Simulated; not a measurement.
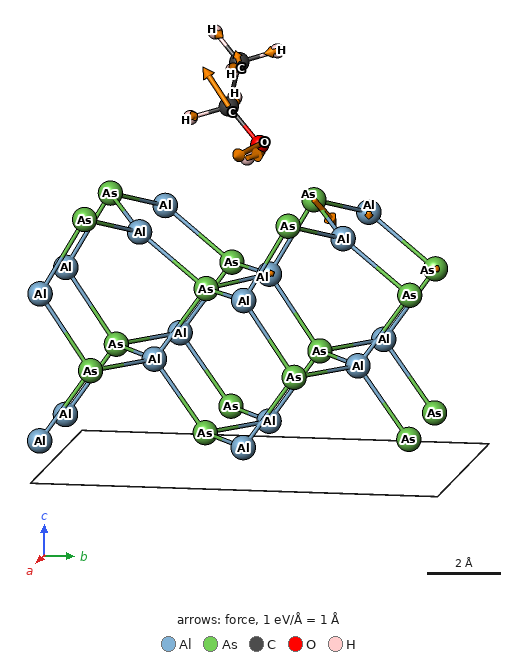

Starting geometry of a slab of composition Al$_{16}$As$_{16}$H$_{6}$C$_{2}$O (cut from the F-43m phase) with the computed forces as orange arrows. Style: ball-and-stick. Shown: the cell of the calculation, outlined in the plane, without the vacuum (origin shifted), slightly off an axis.

Case: 1 EtOH a cell, upright, over a hollow As-As-Al site. The slab is the (1 1 0) face of AlAs with EtOH on it. 16 atoms are held fixed.

Computed with DFT PBE, scalar-relativistic, plane waves, PAW.

The input:
```yaml
crystal:
  lattice:
    - [8.100068468, 0.0, 0.0]
    - [0.0, 11.4552266836, 0.0]
    - [0.0, 0.0, 27.384151351]
  atoms:
    - { symbol: Al, position: [0.25, 0.75, 0.2921397818] }
    - { symbol: Al, position: [0.25, 0.25, 0.2921397818] }
    - { symbol: Al, position: [0.75, 0.75, 0.2921397818] }
    - { symbol: Al, position: [0.75, 0.25, 0.2921397818] }
    - { symbol: As, position: [0.5, 0.125, 0.2921397818] }
    - { symbol: As, position: [0.5, 0.625, 0.2921397818] }
    - { symbol: As, position: [0.0, 0.125, 0.2921397818] }
    - { symbol: As, position: [0.0, 0.625, 0.2921397818] }
    - { symbol: Al, position: [0.5, 0.5, 0.3660882891] }
    - { symbol: Al, position: [0.5, 0.0, 0.3660882891] }
    - { symbol: Al, position: [0.0, 0.5, 0.3660882891] }
    - { symbol: Al, position: [0.0, 0.0, 0.3660882891] }
    - { symbol: As, position: [0.75, 0.875, 0.3660882891] }
    - { symbol: As, position: [0.75, 0.375, 0.3660882891] }
    - { symbol: As, position: [0.25, 0.875, 0.3660882891] }
    - { symbol: As, position: [0.25, 0.375, 0.3660882891] }
    - { symbol: Al, position: [0.75, 0.2509196563, 0.4434305065] }
    - { symbol: Al, position: [0.75, 0.7509196563, 0.4434305065] }
    - { symbol: Al, position: [0.25, 0.2509196563, 0.4434305065] }
    - { symbol: Al, position: [0.25, 0.7509196563, 0.4434305065] }
    - { symbol: As, position: [0.0, 0.6272892269, 0.4403834746] }
    - { symbol: As, position: [0.0, 0.1272892269, 0.4403834746] }
    - { symbol: As, position: [0.5, 0.6272892269, 0.4403834746] }
    - { symbol: As, position: [0.5, 0.1272892269, 0.4403834746] }
    - { symbol: Al, position: [0.0, -0.0364349586, 0.4964572447] }
    - { symbol: Al, position: [0.0, 0.4635650414, 0.4964572447] }
    - { symbol: Al, position: [0.5, -0.0364349586, 0.4964572447] }
    - { symbol: Al, position: [0.5, 0.4635650414, 0.4964572447] }
    - { symbol: As, position: [0.25, 0.360343983, 0.5213785796] }
    - { symbol: As, position: [0.25, 0.860343983, 0.5213785796] }
    - { symbol: As, position: [0.75, 0.360343983, 0.5213785796] }
    - { symbol: As, position: [0.75, 0.860343983, 0.5213785796] }
    - { symbol: C, position: [0.4031290183, 0.1964023249, 0.6691246225] }
    - { symbol: C, position: [0.3352629018, 0.1620595043, 0.6192563617] }
    - { symbol: O, position: [0.3823775316, 0.2440041368, 0.5839001446] }
    - { symbol: H, position: [0.3620131455, 0.1322820428, 0.6969947576] }
    - { symbol: H, position: [0.3572833556, 0.284366612, 0.6794736742] }
    - { symbol: H, position: [0.5401920078, 0.1975775567, 0.6682153374] }
    - { symbol: H, position: [0.3798462233, 0.0733293518, 0.6091446735] }
    - { symbol: H, position: [0.1983659073, 0.159394616, 0.6210931906] }
    - { symbol: H, position: [0.5, 0.2280843358, 0.5761547886] }
basis:
  ecutwfc: 420
kpoints:
  mp_grid: { grid: [2, 2, 1] }
hamiltonian:
  xc: pbe
scf:
  occupations: { method: gaussian, width: 0.05 }
output:
  forces: true
  eigenvalues: true
relax:
  adjacent_minimum: "off"
  f_tol: 0.04
  max_steps: 100
  constraints: [{ sites: [0, 1, 2, 3, 4, 5, 6, 7, 8, 9, 10, 11, 12, 13, 14, 15] }]
efield:
  axis: 3
  dipole_correction: true
  ramp_width: 0.04
```

Command:
```bash
dft run input.yaml --threads 4 --pin off --max-ram 10240MiB --backend cpu --events-out ev --progress --plain --runs-dir out
```

Q: What follows when this structure is relaxed?

A: It isn't relaxed: the largest force vector, on O35, is 1.66 eV/Å. The final displacements have little in common with the starting forces (cosine between the two patterns 0.24). The largest move is that of O35, 2.15 Å at 74° to the normal (−c side). Largest moves by element: O 2.15 Å, H 2.12 Å, C 1.21 Å, Al 0.39 Å, As 0.06 Å. The lattice vectors keep their values. Some distances before and after: Al27–O35 4.118 → 1.967 Å, As29–O35 2.420 → 3.959 Å, C34–O35 1.402 → 1.470 Å, Al27–As30 2.442 → 2.481 Å. New near contacts form, among them: Al27–O35 (4.12 → 1.97 Å). Among the angles between lasting bonds that change: Al10–As24–Al27 93.7° → 104.0°, Al20–As30–Al27 90.2° → 99.1°, O35–C34–H39 110.6° → 104.4°. After 31 accepted moves (35 points after the start) the energy has fallen by 1.595 eV per cell of the calculation. The largest force component left free by the constraints goes from 1.6 to 0.029 eV/Å. 4 steps only repeated the SCF at the same geometry. The forces were under the threshold at step 18 (counted from 0), but the run went on from there. The run took 36 min on 4 threads of Arm Neoverse V2, on a shared host, peak memory 8.5 GiB.

Limits of the set-up: the periodic images lie only 8.1 Å apart, so the values are limited by the cell's size.
